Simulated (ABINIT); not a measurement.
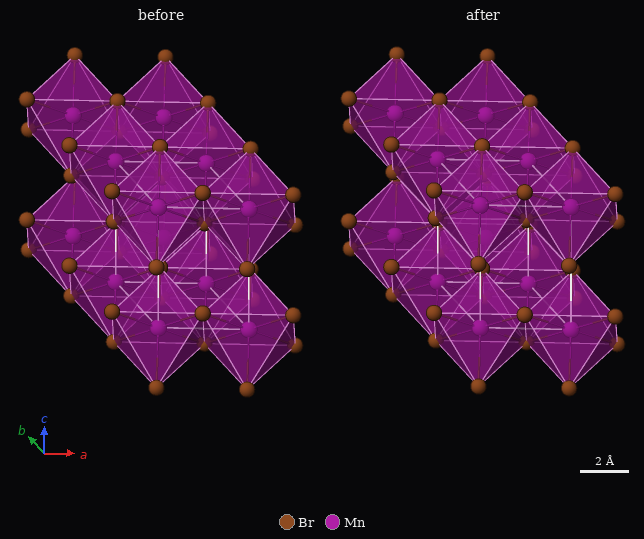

The structure of solid MnBr2 (set up in P-3m1) before (left) and after (right) a relaxation, at one scale.

Style: polyhedral. Shown: the cell of the calculation, repeated 1 × 2 × 1 with one cell outlined, from a free direction.

The run lets cell and atoms move.

Computed with Kohn-Sham DFT of a periodic cell, PBEsol, PseudoDojo NC SR PBEsol v0.4.1 standard in ABINIT.

Input
```
pp_dirpath "./"
pseudos "Br.upf, Mn.upf"

acell 7.2187537961 7.2187537961 11.6974047114
rprim
     1.0000000000     0.0000000000     0.0000000000
    -0.5000000000     0.8660254038     0.0000000000
     0.0000000000     0.0000000000     1.0000000000
ntypat 2
znucl 35 25
natom 3
typat 1 1 2
chkprim 0
chksymtnons 0
tolsym 1.0e-6
xred
            2/3            1/3            3/4
            1/3            2/3            1/4
            0.0            0.0            0.0

ecut 48.0
ecutsm 0.5

kptopt 1
ngkpt 6 6 4
nshiftk 1
shiftk 0.0 0.0 0.0

ixc -116133

nband 20
occopt 3
tsmear 0.05 eV

nsppol 2
spinat
     0.0000000000     0.0000000000     0.0000000000
     0.0000000000     0.0000000000     0.0000000000
     0.0000000000     0.0000000000     4.0000000000

nstep 80
tolvrs 1.0e-12

iomode 3
prteig 0
prtebands 0
prtwf 0
prtden 0

ionmov 2
optcell 2
ntime 50
tolmxf 2.0e-5
dilatmx 1.08
```

Command:
```bash
mpirun --bind-to none -np 4 abinit run.abi > log 2>&1
```

### What changed between the two?

The run was cut off at its time limit before the relaxation converged, so the last structure is only a point on the way. After 9 geometry steps the energy has fallen by 9.3 meV per atom. The largest force component goes from 0.39 to 0.053 eV/Å. The pressure goes from −1.36 to 0.15 GPa. The largest moves relative to the cell, 0.095 Å, are those of Br atoms. Mn stays in place. Cell: a = b 3.820 → 3.822 Å (0.0 %), c 6.190 → 6.295 Å (+1.7 %). Volume +1.8 %. Among the contacts that change: Br–Mn 2.694 → 2.656 Å. The space group stays P-3m1 (No. 164). Cost: 25 min on 4 threads of Arm Neoverse V1, on a shared host, peak memory 0.2 GiB.

Limits of the set-up: without a dispersion correction the spacing of layers or molecules that only dispersion holds together is unreliable; only the magnetic order of this start and cell was tried (total moment 5.0 μB per cell).
